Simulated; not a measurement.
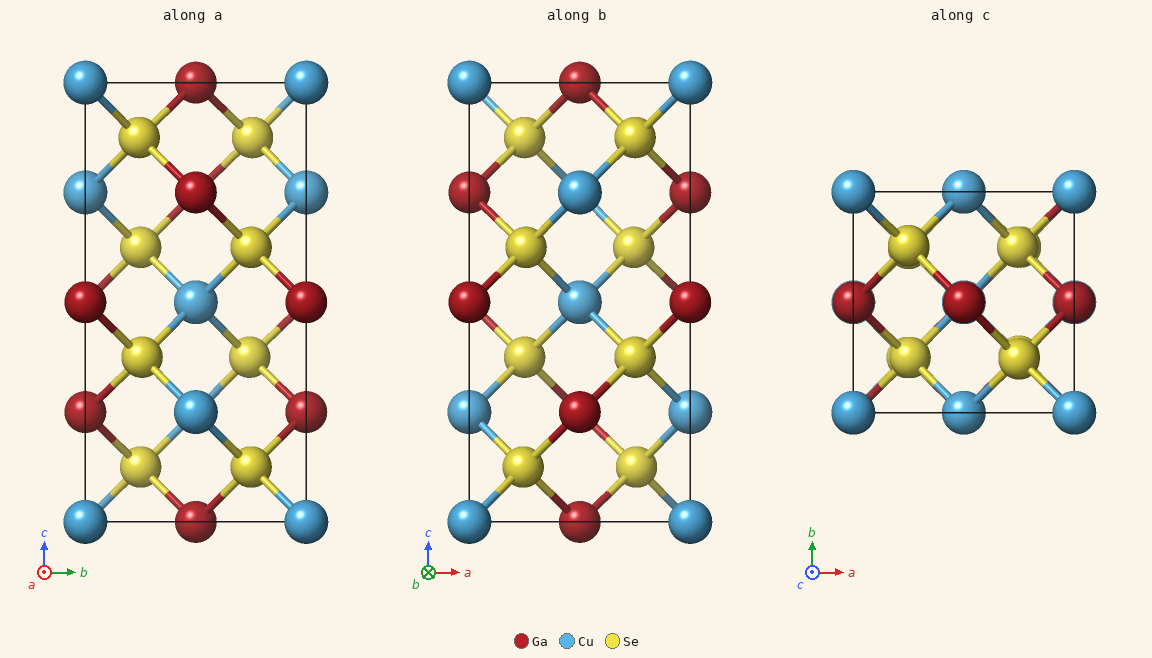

Shown here is a ball-and-stick view of the crystal, taken along the a axis, along the b axis and along the c axis. The box is the conventional unit cell; atoms on or close to its faces, edges and corners are drawn wherever they repeat.

Lattice: a = 5.668 Å, b = 5.668 Å, c = 11.269 Å, α = 90.00°, β = 90.00°, γ = 90.00°.

The composition is GaCuSe2.

Question: What kind of lattice is this?

Answer: Body-centred tetragonal.

Question: Identify the space group.

Answer: I-42d (No. 122), with Ga on 4b, Cu on 4a and Se on 8d.

Question: Which prototype does it follow?

Answer: Chalcopyrite.

Question: What does the coordination shell of Se look like?

Answer: Each Se has two Ga and two Cu in a tetrahedral arrangement (about 2.5 Å to Ga, 2.4 Å to Cu).

Question: To which atoms is each Cu bonded?

Answer: Four Se in a tetrahedral arrangement at about 2.4 Å.

Question: In how many dimensions do the bonds extend?

Answer: The bonds build a three-dimensional framework.

The starting point was a measured structure from the Crystallography Open Database, with elements exchanged, so it need not be a known form of the compound. Earlier steps of the study may have refined or changed the cell and positions. It was set up as input for a calculation with the program.

Cost: the PBE cell relaxation behind this (16 atoms in its input) was stopped at its time limit after 6.7 min of wall time on 2 threads of Arm Neoverse V2, with a peak memory of 2.2 GiB. Command: `dft run input.yaml --threads 2 --pin off --max-ram 5120MiB --backend cpu --events-out ev --progress --plain --runs-dir out`. The host was shared with other jobs. The program was a development build.
